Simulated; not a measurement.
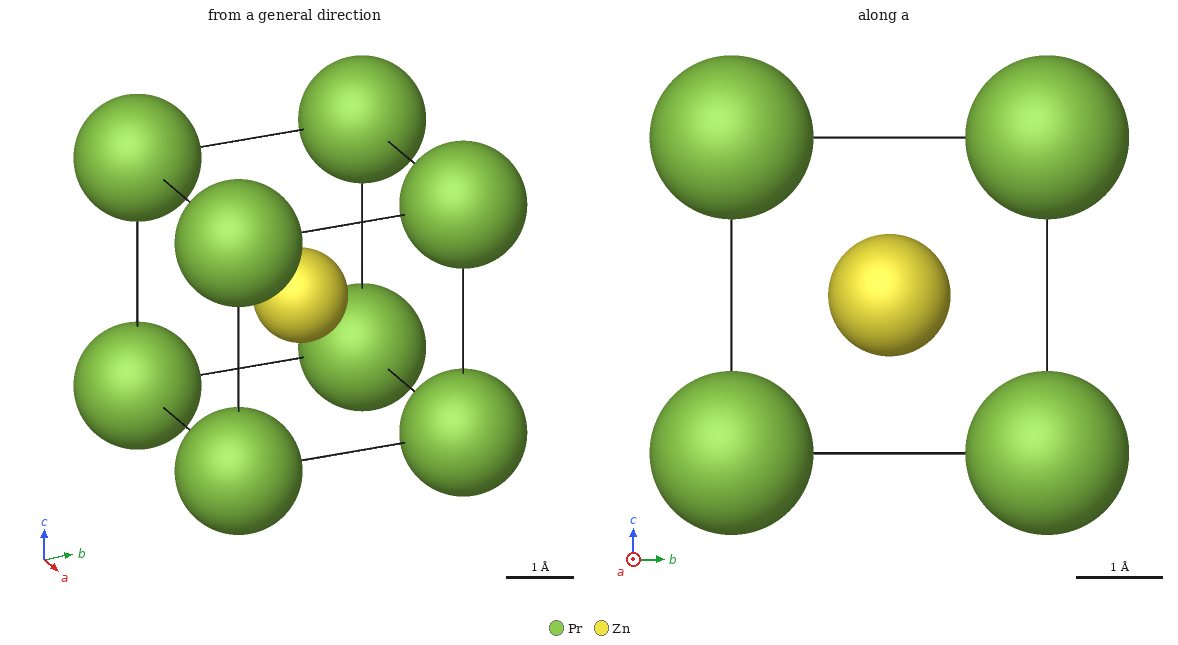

Structure drawing (spheres-only), viewed from a general direction and along the a axis. One conventional unit cell is framed, with atoms on its boundary repeated.

Unit-cell dimensions: a = 3.69 Å, b = 3.69 Å, c = 3.69 Å, α = 90.00°, β = 90.00°, γ = 90.00°.

What ratio of elements does the structure have?

Answer. PrZn. The cell holds 1 Pr, 1 Zn, counting shared atoms by their share.

State the space group and its number.

Answer. Pm-3m (No. 221), with Pr on 1a and Zn on 1b.

Identify the structure type.

Answer. Caesium chloride (CsCl, B2) type.

Origin of the cell: a structure as deposited in the Crystallography Open Database. Earlier steps of the study may have refined or changed the cell and positions. It was set up as input for a calculation with the program.

Time and hardware: the run behind this (4 atoms in its input) was stopped at its time limit after 15 min of wall time on 2 threads of Intel Xeon Platinum 8259CL (Skylake/Cascade Lake). The host was shared with other jobs. The program was a development build.
